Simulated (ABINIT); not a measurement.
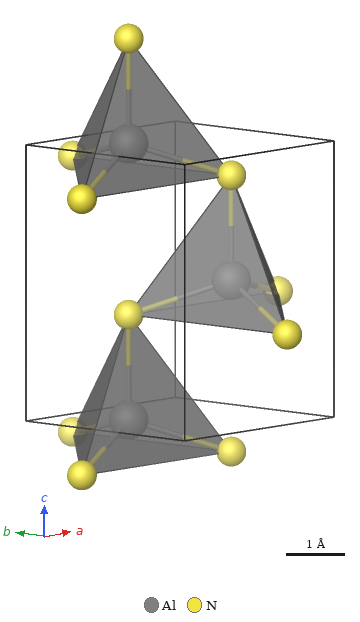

*The structure (polyhedral view of the cell of the calculation, seen at an oblique angle; polyhedra are completed across the faces of the cell). An atom can appear more than once, as a periodic image.*

# Run report: AlN, single-point calculation

AlN (P6₃mc, 4 atoms in the cell), computed with Kohn-Sham DFT of a periodic cell, PBE0, PseudoDojo NC SR PBE v0.4.1 standard, no spin polarisation (ABINIT 10.8.3).

The structure derives from an entry of the Crystallography Open Database.

Input
```
# Pseudopotentials
pp_dirpath "./"
pseudos "Al.upf, N.upf"

# Structure
acell 5.882717426 5.882717426 9.4127258268
rprim
     1.0000000000     0.0000000000     0.0000000000
    -0.5000000000     0.8660254038     0.0000000000
     0.0000000000     0.0000000000     1.0000000000
ntypat 2
znucl 13 7
natom 4
typat 1 1 2 2
xred
     0.6666666667     0.3333333333     0.5000000000
     0.3333333333     0.6666666667     0.0000000000
     0.6666666667     0.3333333333     0.8800000000
     0.3333333333     0.6666666667     0.3800000000

# Plane-wave basis
ecut 35.0

# k points
kptopt 1
ngkpt 6 6 4
nshiftk 1
shiftk 0.0 0.0 0.0

# Exchange and correlation
ixc 41

# Bands and occupations
nband 10
occopt 1

# SCF cycle
nstep 60
diemac 6.0
toldfe 1.0e-7

# Output
iomode 3
prtwf 0
prteig 0
prtebands 0
enunit 1
prtden 1
prtvha 1
prtvclmb 1
prtpot 1
prtelf 1
```

Hardware: 8 threads of Arm Neoverse V2, 24 GiB of memory available, shared host.

Command:
```bash
mpirun --bind-to none -np 8 abinit run.abi > log 2>&1
```

Output
```
.Version 10.8.3 of ABINIT
 Symmetries : space group P6_3 m c (#186); Bravais hP (primitive hexag.)
================================================================================
 Values of the parameters that define the memory need of the present run
     intxc =       0    ionmov =       0      iscf =       7    lmnmax =       6
     lnmax =       6     mgfft =      54  mpssoang =       3    mqgrid =    3001
     natom =       4  nloc_mem =       1    nspden =       1   nspinor =       1
    nsppol =       1      nsym =      12    n1xccc =    2501    ntypat =       2
    occopt =       1   xclevel =       2
       mpw =        2814          nfft =       55296          nkpt =          21
================================================================================
================================================================================

--------------------------------------------------------------------------------
------------- Echo of variables that govern the present computation ------------
--------------------------------------------------------------------------------
 -outvars: echo values of preprocessed input variables --------
            acell      5.8827174260E+00  5.8827174260E+00  9.4127258268E+00 Bohr
              amu      2.69815390E+01  1.40067400E+01
           diemac      6.00000000E+00
             ecut      3.50000000E+01 Hartree
           enunit           1
              ixc          41
                       outvar_i_n : Printing only first  50 k-points.
         kptrlatt        6    0    0      0    6    0      0    0    4
          kptrlen      3.52963046E+01
            natom           4
            nband          10
          nbandhf           8
            ngfft          32      32      54
             nkpt          21
           nkpthf         144
            nstep          60
             nsym          12
           ntypat           2
        prtebands           0
           prteig           0
           prtelf           1
           prtpot           1
         prtvclmb           1
           prtvha           1
            prtwf           0
            rprim      1.0000000000E+00  0.0000000000E+00  0.0000000000E+00
                      -5.0000000000E-01  8.6602540380E-01  0.0000000000E+00
                       0.0000000000E+00  0.0000000000E+00  1.0000000000E+00
          spgroup         186
           toldfe      1.00000000E-07 Hartree
            typat      1  1  2  2
          usefock           1
           xangst      1.5564999990E+00  8.9864569341E-01  2.4904999983E+00
                      -2.5325496290E-17  1.7972913868E+00  0.0000000000E+00
                       1.5564999990E+00  8.9864569341E-01  4.3832799970E+00
                      -2.5325496290E-17  1.7972913868E+00  1.8927799987E+00
            xcart      2.9413587130E+00  1.6981942448E+00  4.7063629134E+00
                      -4.7858251991E-17  3.3963884895E+00  0.0000000000E+00
                       2.9413587130E+00  1.6981942448E+00  8.2831987276E+00
                      -4.7858251991E-17  3.3963884895E+00  3.5768358142E+00
             xred      6.6666666667E-01  3.3333333333E-01  5.0000000000E-01
                       3.3333333333E-01  6.6666666667E-01  0.0000000000E+00
                       6.6666666667E-01  3.3333333333E-01  8.8000000000E-01
                       3.3333333333E-01  6.6666666667E-01  3.8000000000E-01
            znucl       13.00000    7.00000

================================================================================

 chkinp: Checking input parameters for consistency.

================================================================================
== DATASET  1 ==================================================================

--- !DatasetInfo
iteration_state: {dtset: 1, }
dimensions: {natom: 4, nkpt: 21, mband: 10, nsppol: 1, nspinor: 1, nspden: 1, mpw: 2814, }
cutoff_energies: {ecut:  35.0, pawecutdg:  -1.0, }
electrons: {nelect:   1.60000000E+01, charge:   0.00000000E+00, occopt:   1.00000000E+00, tsmear:   1.00000000E-02, }
meta: {optdriver: 0, ionmov: 0, optcell: 0, iscf: 7, paral_kgb: 0, }
...

 Exchange-correlation functional for the present dataset will be:
  PBE0 with alpha=0.25

 Real(R)+Recip(G) space primitive vectors, cartesian coordinates (Bohr,Bohr^-1):
 R(1)=  5.8827174  0.0000000  0.0000000  G(1)=  0.1699895  0.0981435  0.0000000
 R(2)= -2.9413587  5.0945827  0.0000000  G(2)=  0.0000000  0.1962869  0.0000000
 R(3)=  0.0000000  0.0000000  9.4127258  G(3)=  0.0000000  0.0000000  0.1062392
 Unit cell volume ucvol=  2.8209930E+02 bohr^3
 Angles (23,13,12)=  9.00000000E+01  9.00000000E+01  1.20000000E+02 degrees

 getcut: wavevector=  0.0000  0.0000  0.0000  ngfft=  32  32  54
         ecut(hartree)=     35.000   => boxcut(ratio)=   2.04255

--- Pseudopotential description ------------------------------------------------
- pspini: atom type   1  psp file is ./Al.upf
12 -101130 2 -1 1876                          pspcod,pspxc,lmax,lloc,mmax
     nproj     2     2     2

- pspini: atom type   2  psp file is ./N.upf
12 -101130 1 -1 1058                          pspcod,pspxc,lmax,lloc,mmax
     nproj     2     2     0

   2.97317893E+02                                ecore*ucvol(ha*bohr**3)
--------------------------------------------------------------------------------

================================================================================

--- !BeginCycle
iteration_state: {dtset: 1, }
solver: {iscf: 7, nstep: 60, nline: 4, wfoptalg: 0, }
tolerances: {toldfe: 1.00E-07, }
...

     iter   Etot(hartree)      deltaE(h)  residm     vres2
 ETOT  1  -23.629631761283    -2.363E+01 6.017E-02 3.279E+02
 ETOT  2  -25.582931184867    -1.953E+00 2.981E-03 3.143E+00
 ETOT  3  -25.589292367111    -6.361E-03 2.318E-03 7.171E-02
 ETOT  4  -25.589337361828    -4.499E-05 8.944E-04 1.292E-02
 ETOT  5  -25.589339544673    -2.183E-06 2.356E-04 7.767E-03
 ETOT  6  -25.589341996722    -2.452E-06 2.588E-04 4.780E-04
 ETOT  7  -25.589342271516    -2.748E-07 3.732E-04 1.108E-04
 ETOT  8  -25.589342302458    -3.094E-08 7.009E-04 7.765E-06
 ETOT  9  -25.589342308026    -5.568E-09 8.277E-04 2.813E-06

 At SCF step    9, etot is converged :
  for the second time, diff in etot=  5.568E-09 < toldfe=  1.000E-07

 Compute ELF
--------------------------------------------------------------------------------

 Compute kinetic energy density

 Compute gradient of the electron density
 Electron Localization Function (ELF) [min:0;max:1]
)     Maximum=    8.8496E-01  at reduced coord.    0.9375    0.4688    0.9259
)     Minimum=    4.5362E-06  at reduced coord.    0.3125    0.6563    0.0000
   Integrated=    1.0662E+02

--------------------------------------------------------------------------------
 End of ELF section

 Cartesian components of stress tensor (hartree/bohr^3)
  sigma(1 1)=  8.45484960E-05  sigma(3 2)=  0.00000000E+00
  sigma(2 2)=  8.45484959E-05  sigma(3 1)=  0.00000000E+00
  sigma(3 3)=  2.95776605E-05  sigma(2 1)=  0.00000000E+00

--- !ResultsGS
iteration_state: {dtset: 1, }
comment   : Summary of ground state results
lattice_vectors:
- [  5.8827174,   0.0000000,   0.0000000, ]
- [ -2.9413587,   5.0945827,   0.0000000, ]
- [  0.0000000,   0.0000000,   9.4127258, ]
lattice_lengths: [   5.88272,    5.88272,    9.41273, ]
lattice_angles: [ 90.000,  90.000, 120.000, ] # degrees, (23, 13, 12)
lattice_volume:   2.8209930E+02
convergence: {deltae: -5.568E-09, res2:  2.813E-06, residm:  8.277E-04, diffor: null, }
etotal    :  -2.55893423E+01
entropy   :   0.00000000E+00
fermie    :   1.47544609E-01
cartesian_stress_tensor: # hartree/bohr^3
- [  8.45484960E-05,   0.00000000E+00,   0.00000000E+00, ]
- [  0.00000000E+00,   8.45484959E-05,   0.00000000E+00, ]
- [  0.00000000E+00,   0.00000000E+00,   2.95776605E-05, ]
pressure_GPa:  -1.9484E+00
xred      :
- [  6.6667E-01,   3.3333E-01,   5.0000E-01, Al]
- [  3.3333E-01,   6.6667E-01,   0.0000E+00, Al]
- [  6.6667E-01,   3.3333E-01,   8.8000E-01,  N]
- [  3.3333E-01,   6.6667E-01,   3.8000E-01,  N]
cartesian_forces: # hartree/bohr
- [  9.15442653E-29,   5.28531062E-29,  -2.52068207E-03, ]
- [ -9.15442653E-29,  -5.28531062E-29,  -2.52068207E-03, ]
- [ -0.00000000E+00,  -0.00000000E+00,   2.52068207E-03, ]
- [ -0.00000000E+00,  -0.00000000E+00,   2.52068207E-03, ]
force_length_stats: {min:   2.52068207E-03, max:   2.52068207E-03, mean:   2.52068207E-03, }
...

 Integrated electronic density in atomic spheres:
 ------------------------------------------------
 Atom  Sphere_radius  Integrated_density
    1        2.00000          1.09456747
    2        2.00000          1.09456747
    3        2.00000          5.39943261
    4        2.00000          5.39943261
================================================================================

 ----iterations are completed or convergence reached----

 Mean square residual over all n,k,spin=   43.852E-07; max=  82.766E-05
 reduced coordinates (array xred) for    4 atoms
       0.666666666667      0.333333333333      0.500000000000
       0.333333333333      0.666666666667      0.000000000000
       0.666666666667      0.333333333333      0.880000000000
       0.333333333333      0.666666666667      0.380000000000
 rms dE/dt=  1.3698E-02; max dE/dt=  2.3741E-02; dE/dt below (all hartree)
    1      -0.000000000000      0.000000000000      0.023740513069
    2       0.000000000000      0.000000000000      0.023740513069
    3       0.000000000000      0.000000000000     -0.023712465461
    4       0.000000000000      0.000000000000     -0.023712465461

 cartesian coordinates (angstrom) at end:
    1      1.55649999895463     0.89864569340626     2.49049999832074
    2     -0.00000000000000     1.79729138681251     0.00000000000000
    3      1.55649999895463     0.89864569340626     4.38327999704451
    4     -0.00000000000000     1.79729138681251     1.89277999872377

 cartesian forces (hartree/bohr) at end:
    1      0.00000000000000     0.00000000000000    -0.00252068207459
    2     -0.00000000000000    -0.00000000000000    -0.00252068207459
    3     -0.00000000000000    -0.00000000000000     0.00252068207459
    4     -0.00000000000000    -0.00000000000000     0.00252068207459
 frms,max,avg= 1.4553165E-03 2.5206821E-03   0.000E+00  0.000E+00 -1.490E-06 h/b

 cartesian forces (eV/Angstrom) at end:
    1      0.00000000000000     0.00000000000000    -0.12961868381376
    2     -0.00000000000000    -0.00000000000000    -0.12961868381376
    3     -0.00000000000000    -0.00000000000000     0.12961868381376
    4     -0.00000000000000    -0.00000000000000     0.12961868381376
 frms,max,avg= 7.4835382E-02 1.2961868E-01   0.000E+00  0.000E+00 -7.661E-05 e/A
 length scales=  5.882717426000  5.882717426000  9.412725826800 bohr
              =  3.112999997909  3.112999997909  4.980999996641 angstroms
 Fermi (or HOMO) energy (eV) =   4.01489   Average Vxc (eV)=  -8.54905
 Eigenvalues (   eV  ) for nkpt=  21  k points:
 kpt#   1, nband= 10, wtk=  0.00694, kpt=  0.0000  0.0000  0.0000 (reduced coord)
 -12.69991  -10.42712   -2.50235    3.08625    3.08625    3.81471    3.81471    4.01489
  10.28645   12.86668
 prteigrs : prtvol=0 or 1, do not print more k-points.

--- !EnergyTerms
iteration_state     : {dtset: 1, }
comment             : Components of total free energy in Hartree
kinetic             :  1.63143240848460E+01
hartree             :  5.70882053355624E+00
xc                  : -6.92702821397144E+00
Ewald energy        : -2.17432241416936E+01
psp_core            :  1.05394762624273E+00
local_psp           : -1.70984047455900E+01
non_local_psp+x     : -2.89777745141638E+00
total_energy        : -2.55893423080264E+01
...

--- !EnergyTermsDC
iteration_state     : {dtset: 1, }
comment             : '"Double-counting" decomposition of free energy'
band_energy         : -1.02973044788759E+00
Ewald energy        : -2.17432241416936E+01
psp_core            :  1.05394762624273E+00
xc_dc               : -3.87016939326264E+00
total_energy_dc     : -2.55891763566011E+01
...

 Cartesian components of stress tensor (hartree/bohr^3)
  sigma(1 1)=  8.45484960E-05  sigma(3 2)=  0.00000000E+00
  sigma(2 2)=  8.45484959E-05  sigma(3 1)=  0.00000000E+00
  sigma(3 3)=  2.95776605E-05  sigma(2 1)=  0.00000000E+00

-Cartesian components of stress tensor (GPa)         [Pressure= -1.9484E+00 GPa]
- sigma(1 1)=  2.48750263E+00  sigma(3 2)=  0.00000000E+00
- sigma(2 2)=  2.48750263E+00  sigma(3 1)=  0.00000000E+00
- sigma(3 3)=  8.70204815E-01  sigma(2 1)=  0.00000000E+00

== END DATASET(S) ==============================================================
================================================================================

 -outvars: echo values of variables after computation  --------
            acell      5.8827174260E+00  5.8827174260E+00  9.4127258268E+00 Bohr
           etotal     -2.5589342308E+01
            fcart      9.1544265283E-29  5.2853106203E-29 -2.5206820746E-03
                      -9.1544265283E-29 -5.2853106203E-29 -2.5206820746E-03
                      -0.0000000000E+00 -0.0000000000E+00  2.5206820746E-03
                      -0.0000000000E+00 -0.0000000000E+00  2.5206820746E-03
            rprim      1.0000000000E+00  0.0000000000E+00  0.0000000000E+00
                      -5.0000000000E-01  8.6602540380E-01  0.0000000000E+00
                       0.0000000000E+00  0.0000000000E+00  1.0000000000E+00
           strten      8.4548496043E-05  8.4548495906E-05  2.9577660472E-05
                       0.0000000000E+00  0.0000000000E+00  0.0000000000E+00
           xangst      1.5564999990E+00  8.9864569341E-01  2.4904999983E+00
                      -2.5325496290E-17  1.7972913868E+00  0.0000000000E+00
                       1.5564999990E+00  8.9864569341E-01  4.3832799970E+00
                      -2.5325496290E-17  1.7972913868E+00  1.8927799987E+00
             xred      6.6666666667E-01  3.3333333333E-01  5.0000000000E-01
                       3.3333333333E-01  6.6666666667E-01  0.0000000000E+00
                       6.6666666667E-01  3.3333333333E-01  8.8000000000E-01
                       3.3333333333E-01  6.6666666667E-01  3.8000000000E-01
 Calculation completed.
```

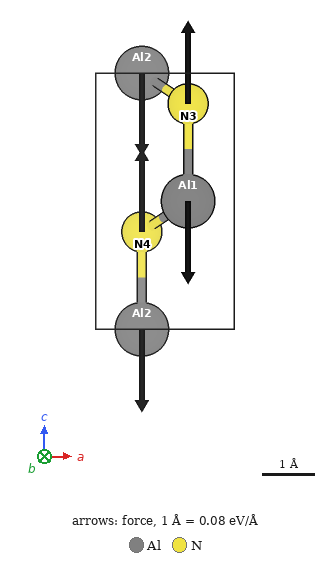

*Forces on the atoms as black arrows (ball-and-stick view of the cell of the calculation, along the b axis; atoms are numbered from 1 in the order of the input).*

The largest act on Al1, Al2 (0.13 eV/Å); N3, N4 (0.13 eV/Å). The geometry is not a stationary point of this energy.

Results in brief

- outcome: converged
- space group (tolerance 0.01 Å): P6₃mc (186)
- electrons treated: 16
- free energy: −696.3215 eV
- Fermi energy: 4.015 eV
- gap on the k-point mesh: 6.27 eV
- pressure: −1.95 GPa
- largest force (length of the vector): 0.130 eV/Å
- wall time: 18 min (CPU time 2.4 h)
- peak memory: 1.2 GiB
